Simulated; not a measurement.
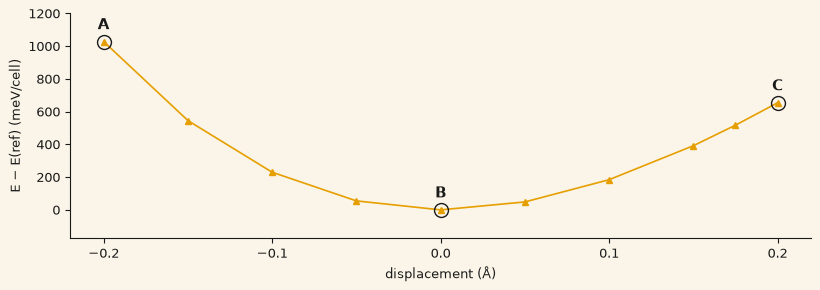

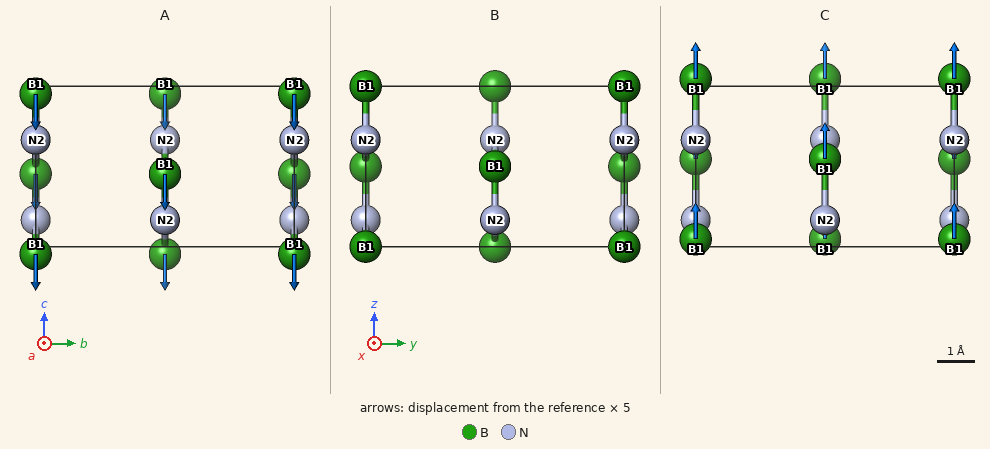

A scan of a crystal of BN (Fmm2): the whole B sublattice is shifted rigidly, along Cartesian [0 0 1], all else fixed. The lettered frames are marked on the plot. The picture is a ball-and-stick view of the conventional cell (4 times the calculation's cell), repeated 1 × 1 × 1 with one cell outlined, seen along the a axis. Blue arrows: displacements from the reference. Lengths and directions refer to the drawn axes.

Computed with DFT LDA, scalar-relativistic, plane waves, PAW. (plane-wave cutoff 420 eV; k-point mesh 12 × 12 × 12; occupations gaussian; smearing width 0.05 eV; no spin polarisation). Energies (free energies at the smearing named) are counted from the cell as listed in its source, which wasn't relaxed.

### What does the scan show?

Of the computed points the lowest is at the displacement 0.00 Å, 0 meV/cell. The end points stand at 1028 meV/cell (−0.20 Å) and 654 meV/cell (0.20 Å). A fit over the points gives a curvature at zero of about 41 eV/Å² per cell. The well is lopsided: at ±0.200 Å the energy is 1.6 times higher on the negative side. At the highest point the shortest interatomic distance is 1.24 Å, against 1.44 Å in the reference. The distortion keeps the space group Fmm2.

The computed points:

| displacement (Å) | E − E(ref) (meV/cell) |
| --- | --- |
| −0.200 | 1028 |
| −0.150 | 546 |
| −0.100 | 230 |
| −0.050 | 55 |
| 0.000 | 0 |
| 0.050 | 48 |
| 0.100 | 184 |
| 0.150 | 392 |
| 0.175 | 517 |
| 0.200 | 654 |

Timing: 10 of the runs behind this (LDA single point; inputs of 2 atoms) took 4.1 to 6.7 s of wall time each (median 4.6 s), on one thread (processor not recorded). The program was a development build.
